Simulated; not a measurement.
AsC53 (charge +1): field-gradient calculation (part 1 of 3)

System: AsC53 (defect cell, 54 atoms in the cell, total charge +1).
Method: DFT, PBE, plane waves, PAW, no spin polarisation.

The structure derives from an entry of the Crystallography Open Database.

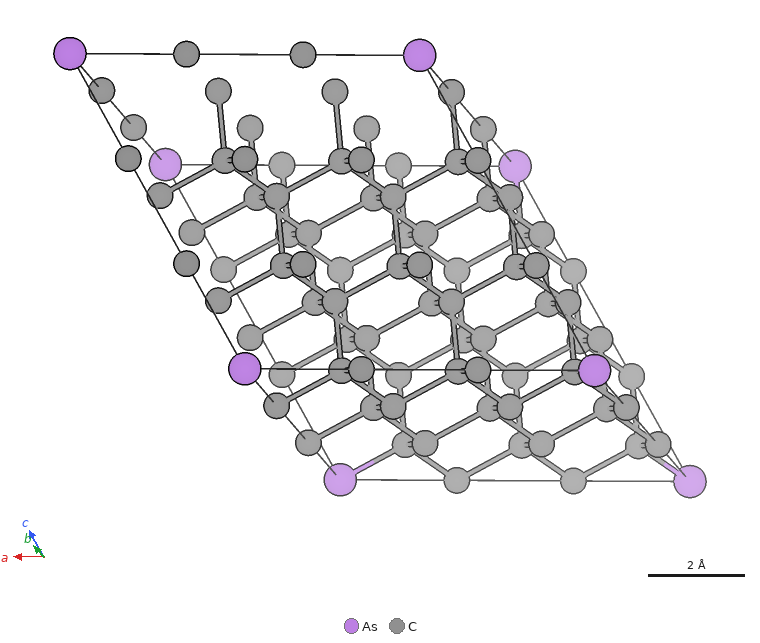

Fig. 1: The structure as given in the input (ball-and-stick view of the cell of the calculation, seen at an oblique angle). Near neighbours in the crystal (not all of them lie inside the picture): As has 4 C at 1.54 Å; C has 4 C at 1.54 Å; C has 1 As at 1.54 Å and 3 C at 1.54 Å.

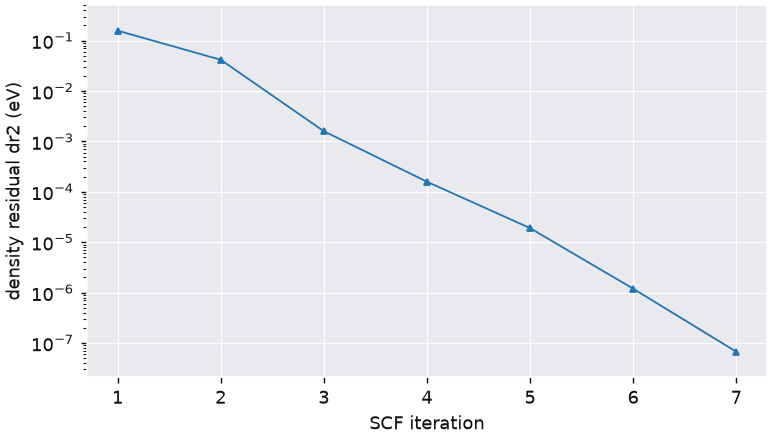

Fig. 2: Convergence of the self-consistent field: density residual dr2 against the SCF iteration. The residual falls at every step.

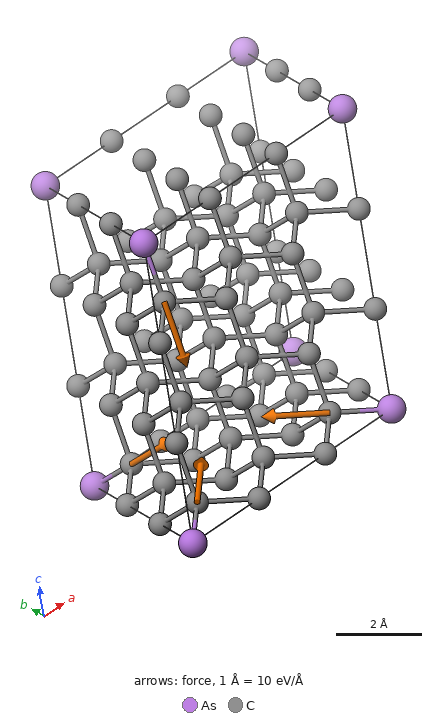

Fig. 3: Forces on the atoms as orange arrows (ball-and-stick view of the cell of the calculation, seen slightly off an axis); the smallest are left out. The largest act on C28, C30, C34, C46 (17.26 eV/Å). Atoms are counted from 1 in the order of the input and aren't labelled in the picture. The geometry is not a stationary point of this energy.

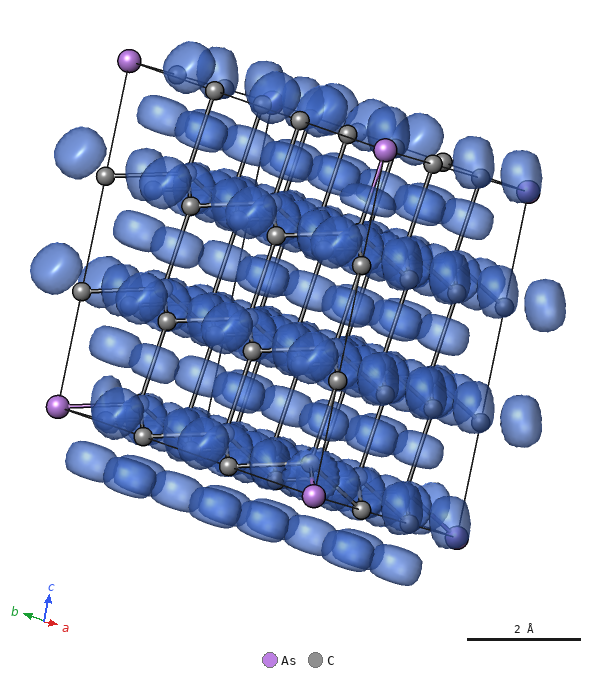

Fig. 4: Isosurface of the electron localisation function at 0.75 (blue), seen at an oblique angle. Core shells and regions of very low density are left out. Sticks mark near contacts. The outline is the calculation cell. Along the contacts the grid gives the following. As–C (1.54 Å): the ELF peaks at about 0.90 between the atoms, which marks a covalent bond. In a PAW calculation such maps are meaningful between the atoms, not at the nuclei.

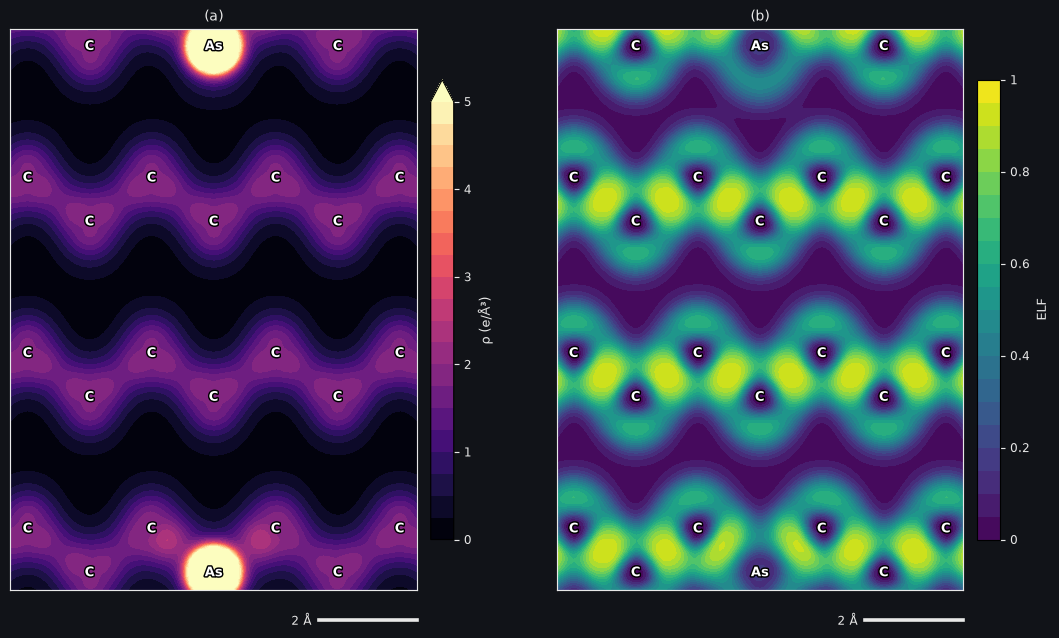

Fig. 5: (a) valence charge density (pseudo); (b) ELF on the (011̄) plane of the calculation cell. Atoms in the plane: As and C. C–C (1.54 Å): ρ is about 1.6 e/Å³ halfway; the ELF peaks at about 0.95 between the atoms, which marks a covalent bond. As–C (1.54 Å): ρ at the midpoint is about 2.1 e/Å³; the ELF peaks at about 0.90 between the atoms, as expected for localised, shared-pair bonding. Away from the nuclei the density in this plane falls to 0.09 e/Å³ at its lowest.

These pictures come from the run below.

**The input**
```yaml
crystal:
  lattice:
    - [0.0, 5.35011, 5.35011]
    - [5.35011, 0.0, 5.35011]
    - [5.35011, 5.35011, 0.0]
  atoms:
    - { symbol: As, position: [0.0, 0.0, 0.0] }
    - { symbol: C, position: [0.0, 0.0, 0.3333333333] }
    - { symbol: C, position: [0.0, 0.0, 0.6666666667] }
    - { symbol: C, position: [0.0, 0.3333333333, 0.0] }
    - { symbol: C, position: [0.0, 0.3333333333, 0.3333333333] }
    - { symbol: C, position: [0.0, 0.3333333333, 0.6666666667] }
    - { symbol: C, position: [0.0, 0.6666666667, 0.0] }
    - { symbol: C, position: [0.0, 0.6666666667, 0.3333333333] }
    - { symbol: C, position: [0.0, 0.6666666667, 0.6666666667] }
    - { symbol: C, position: [0.3333333333, 0.0, 0.0] }
    - { symbol: C, position: [0.3333333333, 0.0, 0.3333333333] }
    - { symbol: C, position: [0.3333333333, 0.0, 0.6666666667] }
    - { symbol: C, position: [0.3333333333, 0.3333333333, 0.0] }
    - { symbol: C, position: [0.3333333333, 0.3333333333, 0.3333333333] }
    - { symbol: C, position: [0.3333333333, 0.3333333333, 0.6666666667] }
    - { symbol: C, position: [0.3333333333, 0.6666666667, 0.0] }
    - { symbol: C, position: [0.3333333333, 0.6666666667, 0.3333333333] }
    - { symbol: C, position: [0.3333333333, 0.6666666667, 0.6666666667] }
    - { symbol: C, position: [0.6666666667, 0.0, 0.0] }
    - { symbol: C, position: [0.6666666667, 0.0, 0.3333333333] }
    - { symbol: C, position: [0.6666666667, 0.0, 0.6666666667] }
    - { symbol: C, position: [0.6666666667, 0.3333333333, 0.0] }
    - { symbol: C, position: [0.6666666667, 0.3333333333, 0.3333333333] }
    - { symbol: C, position: [0.6666666667, 0.3333333333, 0.6666666667] }
    - { symbol: C, position: [0.6666666667, 0.6666666667, 0.0] }
    - { symbol: C, position: [0.6666666667, 0.6666666667, 0.3333333333] }
    - { symbol: C, position: [0.6666666667, 0.6666666667, 0.6666666667] }
    - { symbol: C, position: [0.0833333333, 0.0833333333, 0.0833333333] }
    - { symbol: C, position: [0.0833333333, 0.0833333333, 0.4166666667] }
    - { symbol: C, position: [0.0833333333, 0.0833333333, 0.75] }
    - { symbol: C, position: [0.0833333333, 0.4166666667, 0.0833333333] }
    - { symbol: C, position: [0.0833333333, 0.4166666667, 0.4166666667] }
    - { symbol: C, position: [0.0833333333, 0.4166666667, 0.75] }
    - { symbol: C, position: [0.0833333333, 0.75, 0.0833333333] }
    - { symbol: C, position: [0.0833333333, 0.75, 0.4166666667] }
    - { symbol: C, position: [0.0833333333, 0.75, 0.75] }
    - { symbol: C, position: [0.4166666667, 0.0833333333, 0.0833333333] }
    - { symbol: C, position: [0.4166666667, 0.0833333333, 0.4166666667] }
    - { symbol: C, position: [0.4166666667, 0.0833333333, 0.75] }
    - { symbol: C, position: [0.4166666667, 0.4166666667, 0.0833333333] }
    - { symbol: C, position: [0.4166666667, 0.4166666667, 0.4166666667] }
    - { symbol: C, position: [0.4166666667, 0.4166666667, 0.75] }
    - { symbol: C, position: [0.4166666667, 0.75, 0.0833333333] }
    - { symbol: C, position: [0.4166666667, 0.75, 0.4166666667] }
    - { symbol: C, position: [0.4166666667, 0.75, 0.75] }
    - { symbol: C, position: [0.75, 0.0833333333, 0.0833333333] }
    - { symbol: C, position: [0.75, 0.0833333333, 0.4166666667] }
    - { symbol: C, position: [0.75, 0.0833333333, 0.75] }
    - { symbol: C, position: [0.75, 0.4166666667, 0.0833333333] }
    - { symbol: C, position: [0.75, 0.4166666667, 0.4166666667] }
    - { symbol: C, position: [0.75, 0.4166666667, 0.75] }
    - { symbol: C, position: [0.75, 0.75, 0.0833333333] }
    - { symbol: C, position: [0.75, 0.75, 0.4166666667] }
    - { symbol: C, position: [0.75, 0.75, 0.75] }
total_charge: 1
kpoints:
  mp_grid: { grid: [3, 3, 3] }
scf:
  occupations: { method: fermi_dirac, width: 0.01 }
  n_extra_bands: 2
hamiltonian:
  xc: pbe
  pseudopotentials: { kind: paw }
output:
  forces: true
  stress: true
  populations: true
  efg: { quadrupole_moments_barn: { As: 0.311 }, contact_densities: true }
  write_density: true
  write_potential: true
  elf: true
  volumetric_format: npy
```

Command:
```bash
dft run input.yaml --threads 1 --pin off --max-ram 3072MiB --backend cpu --events-out ev --progress --plain --runs-dir out
```

**Log**
```
scf.n_extra_bands = 2 over 113 filled bands (N_el = 226.0): the run solves 115 bands
Engine: dft, aarch64-unknown-linux-gnu
Pseudopotentials: kind: paw
Pseudopotential: As, paw, valence charge 15, recommended cutoff 420 eV (normal), As.paw
Pseudopotential: C, paw, valence charge 4, recommended cutoff 420 eV (normal), C.paw
Functional definition: PBE
  parameter kappa = 0.804
  parameter beta = 0.06672455060314922
  exchange = pbe_x(kappa = kappa, mu = beta*pi^2/3)
  correlation = pbe_c(beta = beta)
Crystal: 54 atoms, lattice volume = 306.280 Å³
Basis set: ecut = 420 eV, 5961 PW (Γ), exchange–correlation on 108×108×108 points (8 copies of the dense FFT grid, shifted against one another)
Bands: 115, of which v1, the nominal top of the filled ones, is band 113 counted from 1 (112 counted from 0)
Symmetry: 24 space group operations
Space group: F-43m (ITA 216), of the structure as read, at distance tolerance 6.7e-5 Å
k-points: 4 of 27 (time reversal used)
Non-local potential: As, projectors of the file, l = 0: 2, l = 1: 2, l = 2: 3, l = 3: 1
Non-local potential: C, projectors of the file, l = 0: 2, l = 1: 2, l = 2: 1
PAW form: soft (Blöchl's): semilocal exchange-correlation on the pseudo side does not see the compensation charge
PAW one-centre angular grid: As, 590 points (default); XC on 64 Gauss nodes
PAW one-centre angular grid: C, 110 points (default); XC on 64 Gauss nodes
Initial density: superposition of atomic densities (neutral atoms scaled as one to the charged cell's electrons: chi_scale 0, normalization atom), corrected by the library's trained network
Initial wavefunctions: pseudopotential atomic-orbital guess
Functional: x = pbe(κ = 0.804, μ = 0.2195149727645171), c = pbe(β = 0.06672455060314922)
SCF iter   1: F=—  HF=-18149.773230 eV  |F-HF|=—  |Δ(HF+E_count)|=         —  Δρ=6.53e-3  dr2=1.58e-1  ethr=1.77e-3  ⟨swp⟩=5.8  Hψ=2302  notcnv=0
preconditioner: auto → Resta (q_TF=auto, 2.594 Å⁻¹)  ε∞=6.1  [insulator: Δε(μ)=3.964 eV  Ē_g=13.782 eV  σ=0.010 eV  W_gap=1.00  n_scr=88 (ndim 8)  ℏωp=31.2 eV  f_vac=0.000  D(μ)=0.00/eV (n_scr^D=0)  ε∞_Penn≈6.1]
SCF iter   2: F=—  HF=-18149.744603 eV  |F-HF|=—  |Δ(HF+E_count)|=   2.86e-2  Δρ=3.48e-3  dr2=4.18e-2  ethr=6.98e-5  ⟨swp⟩=2.8  Hψ=1068  notcnv=0
SCF iter   3: F=—  HF=-18149.735720 eV  |F-HF|=—  |Δ(HF+E_count)|=   8.88e-3  Δρ=7.68e-4  dr2=1.60e-3  ethr=1.85e-5  ⟨swp⟩=3.0  Hψ=927  notcnv=0
SCF iter   4: F=—  HF=-18149.735192 eV  |F-HF|=—  |Δ(HF+E_count)|=   5.29e-4  Δρ=2.37e-4  dr2=1.59e-4  ethr=7.08e-7  ⟨swp⟩=2.0  Hψ=920  notcnv=0
SCF iter   5: F=—  HF=-18149.735158 eV  |F-HF|=—  |Δ(HF+E_count)|=   3.37e-5  Δρ=8.48e-5  dr2=1.91e-5  ethr=7.05e-8  ⟨swp⟩=2.0  Hψ=906  notcnv=0
SCF iter   6: F=—  HF=-18149.734945 eV  |F-HF|=—  |Δ(HF+E_count)|=   2.13e-4  Δρ=2.20e-5  dr2=1.20e-6  ethr=8.43e-9  ⟨swp⟩=2.0  Hψ=912  notcnv=0
SCF iter   7: F=-18149.734945 eV  HF=-18149.734945 eV  |F-HF|=8.42e-9  |Δ(HF+E_count)|=   2.26e-7  Δρ=5.78e-6  dr2=6.74e-8  ethr=4.42e-11  ⟨swp⟩=7.2  Hψ=3714  notcnv=0
SCF 1 converged in 7 iterations: F = -18149.734945 eV  dr2 = 6.74e-8
  greatest PAW one-centre occupation: 1.000 electrons in one spin orbital (limit 2), on the As atom at site 0 (counted from 0), in its partial waves of l = 2
SCF converged after 7 iterations
Free energy (F): -18149.734945 eV
Harris-Foulkes:  -18149.734945 eV  (|F-HF|=8.42e-9)
Internal energy: -18149.734945 eV  (E = F + TS)
E sigma→0 (E₀):  -18149.734945 eV
Fermi energy:    15.919521 eV
--- Per-component energies (eV) ---
  E_band       = 823.145793
  E_kinetic    = 5019.682848
  E_local      = -5330.378597  (includes V_loc(G=0)·N_el)
  E_nonlocal   = 748.433969
  E_hartree    = 1898.184850
  E_xc         = -2664.849975
  E_vxc        = -3289.502405  (∫ρ·V_xc dr)
  E_paw        = -7095.672772  (= ΣΔE_a)
  E_vpaw       = -121.465170  (= ΣTr[D̂ρ^β])
  E_aug_tail   = 0.000471  (compensation charges beyond the density's cutoff)
  E_ewald      = -10725.135739
  E_smearing   = -0.000000  (= −TS)
  E_closure    = 0.000000  (closes the sum)
  E_deformation_potential = 22.268879  (in the stress; not in F)
  Σ components = -18149.734945   (vs F -18149.734945, Δ=0.00e0)
--- Forces (eV/Å), atoms counted from 1 ---
  atom   1  As    -0.00000000     0.00000000     0.00000000
  atom   2  C      0.57297807     0.57297807    -0.11802499
  atom   3  C     -0.57297807    -0.57297807    -0.11802499
  atom   4  C      0.57297807    -0.11802499     0.57297807
  atom   5  C      0.05560100    -0.05560100    -0.05560100
  atom   6  C      0.11802499    -0.57297807     0.57297807
  atom   7  C     -0.57297807    -0.11802499    -0.57297807
  atom   8  C      0.11802499     0.57297807    -0.57297807
  atom   9  C      0.08829245    -0.08829245    -0.08829245
  atom  10  C     -0.11802499     0.57297807     0.57297807
  atom  11  C     -0.05560100     0.05560100    -0.05560100
  atom  12  C     -0.57297807     0.11802499     0.57297807
  atom  13  C     -0.05560100    -0.05560100     0.05560100
  atom  14  C      0.05560100     0.05560100     0.05560100
  atom  15  C      0.00000000    -0.00000000     0.07533236
  atom  16  C     -0.57297807     0.57297807     0.11802499
  atom  17  C      0.00000000     0.07533236     0.00000000
  atom  18  C     -0.07533236    -0.00000000    -0.00000000
  atom  19  C     -0.11802499    -0.57297807    -0.57297807
  atom  20  C      0.57297807     0.11802499    -0.57297807
  atom  21  C     -0.08829245     0.08829245    -0.08829245
  atom  22  C      0.57297807    -0.57297807     0.11802499
  atom  23  C      0.07533236     0.00000000     0.00000000
  atom  24  C      0.00000000    -0.07533236    -0.00000000
  atom  25  C     -0.08829245    -0.08829245     0.08829245
  atom  26  C      0.00000000    -0.00000000    -0.07533236
  atom  27  C      0.08829245     0.08829245     0.08829245
  atom  28  C      9.96638171     9.96638171     9.96638171
  atom  29  C     -0.00000000     0.00000000     0.15937085
  atom  30  C     -9.96638171    -9.96638171     9.96638171
  atom  31  C     -0.00000000     0.15937085     0.00000000
  atom  32  C     -0.15937085     0.00000000    -0.00000000
  atom  33  C     -0.04300566     0.04300566     0.15485610
  atom  34  C     -9.96638171     9.96638171    -9.96638171
  atom  35  C     -0.04300566     0.15485610     0.04300566
  atom  36  C     -0.15485610     0.04300566     0.04300566
  atom  37  C      0.15937085     0.00000000    -0.00000000
  atom  38  C     -0.00000000    -0.15937085    -0.00000000
  atom  39  C      0.04300566    -0.04300566     0.15485610
  atom  40  C     -0.00000000     0.00000000    -0.15937085
  atom  41  C     -0.02258001    -0.02258001    -0.02258001
  atom  42  C      0.02258001     0.02258001    -0.02258001
  atom  43  C      0.04300566     0.15485610    -0.04300566
  atom  44  C      0.02258001    -0.02258001     0.02258001
  atom  45  C     -0.15485610    -0.04300566    -0.04300566
  atom  46  C      9.96638171    -9.96638171    -9.96638171
  atom  47  C      0.15485610    -0.04300566     0.04300566
  atom  48  C      0.04300566    -0.15485610     0.04300566
  atom  49  C      0.15485610     0.04300566    -0.04300566
  atom  50  C     -0.02258001     0.02258001     0.02258001
  atom  51  C     -0.04300566    -0.15485610    -0.04300566
  atom  52  C      0.04300566     0.04300566    -0.15485610
  atom  53  C     -0.04300566    -0.04300566    -0.15485610
  atom  54  C     -0.00000000     0.00000000    -0.00000000
  max |Σ_I F_I| component: 9.58e-15 eV/Å
--- Stress (GPa, compression-positive) ---
       26.892230       0.000000      -0.000000
       -0.000000      26.892230       0.000000
       -0.000000       0.000000      26.892230
  P = ⅓ Tr σ = 26.8922 GPa (268.922 kbar)
```

Time and hardware: the run behind this (54 atoms in its input) took 35 s of wall time on one thread of Arm Neoverse V1. The host was shared with other jobs. The program was a development build.
